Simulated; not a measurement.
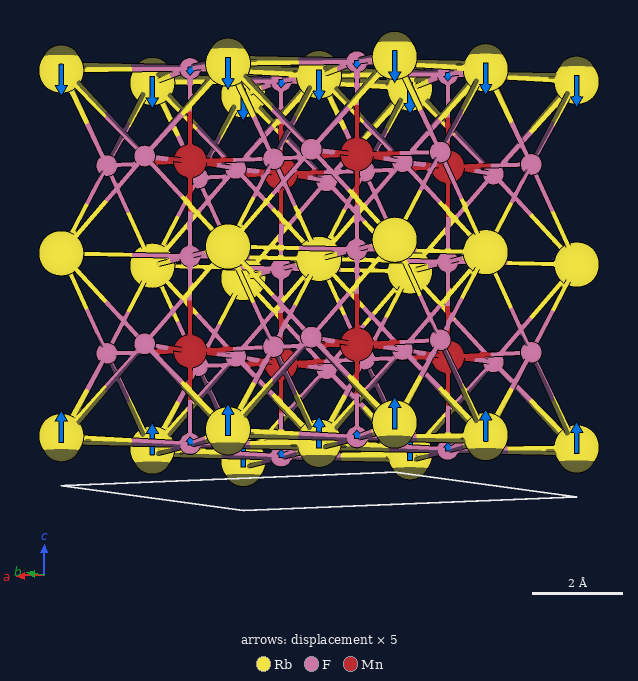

A relaxation of a slab of composition Rb3Mn2F7 (cut from the Pm-3m phase). The starting structure is drawn faded, the final one solid; blue arrows show the displacements, magnified 5 times.

Style: ball-and-stick. Shown: the 2 × 2 repeat of the cell, outlined in the plane, without the vacuum, from a free direction.

Case: (1 0 0) slab, atoms relaxed. The slab is the (1 0 0) face of RbMnF3.

These are results of DFT PBEsol, scalar-relativistic, plane waves, PAW, not measurements.

Input
```yaml
crystal:
  lattice:
    - [4.2232860232, 0.0, 0.0]
    - [0.0, 4.2232860232, 0.0]
    - [0.0, 0.0, 23.4465720465]
  atoms:
    - { symbol: Rb, position: [0.0, 0.0, 0.3198761843] }
    - { symbol: F, position: [0.5, 0.5, 0.3198761843] }
    - { symbol: Mn, position: [0.5, 0.5, 0.4099380921], spin: 4.58 }
    - { symbol: F, position: [0.0, 0.5, 0.4099380921] }
    - { symbol: F, position: [0.5, 0.0, 0.4099380921] }
    - { symbol: Rb, position: [0.0, 0.0, 0.5] }
    - { symbol: F, position: [0.5, 0.5, 0.5] }
    - { symbol: Mn, position: [0.5, 0.5, 0.5900619079], spin: 4.58 }
    - { symbol: F, position: [0.0, 0.5, 0.5900619079] }
    - { symbol: F, position: [0.5, 0.0, 0.5900619079] }
    - { symbol: Rb, position: [0.0, 0.0, 0.6801238157] }
    - { symbol: F, position: [0.5, 0.5, 0.6801238157] }
basis:
  ecutwfc: 420
kpoints:
  mp_grid: { grid: [6, 6, 1] }
hamiltonian:
  xc: pbesol
scf:
  occupations: { method: gaussian, width: 0.05 }
output:
  forces: true
  eigenvalues: true
  populations: true
  write_density: true
  write_potential: true
  elf: true
  volumetric_format: npy
magnetization:
  spin_polarized: true
relax:
  adjacent_minimum: "off"
  f_tol: 0.02
  max_steps: 60
efield:
  axis: 3
  dipole_correction: true
  ramp_width: 0.04
checkpoint:
  read: start.run
  write: ck
  compress: false
  write_wavefunctions: false
  write_every: 100000
```

Command:
```bash
dft run input.yaml --threads 1 --pin off --max-ram 3072MiB --backend cpu --events-out ev --progress --plain --runs-dir out
```

Question: Describe the change and its energy.

Answer: The largest moves relative to the layer's centre, 0.15 Å, are those of Rb1 and Rb11. Rb11 goes along the normal (−c). By element the largest moves are Rb 0.15 Å, F 0.04 Å, Mn 0.01 Å. The cell doesn't change. Some distances before and after: F10–Rb11 2.986 → 2.896 Å, Mn8–Rb11 3.657 → 3.570 Å, F2–Mn3 2.112 → 2.061 Å, F4–Rb6 2.986 → 2.974 Å. Bond angles that change, for instance: Rb1–F2–Rb1 180.0° → 176.0°, Rb1–F4–Rb1 90.0° → 93.6°, Rb1–F4–Rb6 90.0° → 87.9°. The energy falls by 47.8 meV per cell of the calculation in 4 accepted moves (5 points after the start). The largest force component goes from 0.29 to 0.0029 eV/Å. 1 step only repeated the SCF at the same geometry. The program noted that the starting moments weren't kept. The run took of the order of 4 core-minutes on a shared host.
